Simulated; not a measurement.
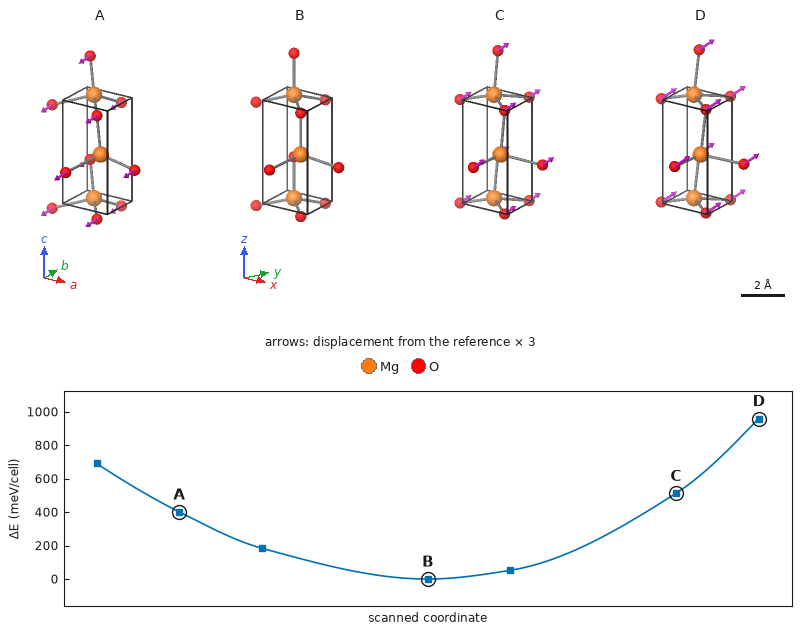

A scan of crystalline MgO (P6_3mc) along one coordinate. The picture is a ball-and-stick view of the cell of the calculation, seen slightly off an axis. Purple arrows: displacements from the reference.

Computed with DFT PBE, scalar-relativistic, plane waves, PAW. Set-up: plane-wave cutoff 420 eV; k-point mesh 9 × 9 × 6; occupations gaussian; smearing width 0.05 eV; no spin polarisation. Energies (free energies at the smearing named) are counted from the cell as listed in its source, which wasn't relaxed.

What is being scanned?

The whole O sublattice is shifted rigidly, along Cartesian [1 1 1], all else fixed. In the frames the displacement is −0.225 Å (A), 0.00 Å (B), 0.225 Å (C), 0.30 Å (D). The lowest computed point lies at the displacement 0.00 Å (0 meV/cell). A fit over the points gives a curvature at zero of about 18 eV/Å² per cell. The well is lopsided: at ±0.300 Å the energy is 1.4 times higher on the positive side. At the highest point the shortest interatomic distance is 1.71 Å, against 1.97 Å in the reference. The distortion takes the space group from P6_3mc to P1.

Time and hardware: 7 of the runs behind this (PBE single point; inputs of 4 atoms) took 3.7 to 19 s of wall time each (median 18 s), on one thread (processor not recorded). The program was a development build.
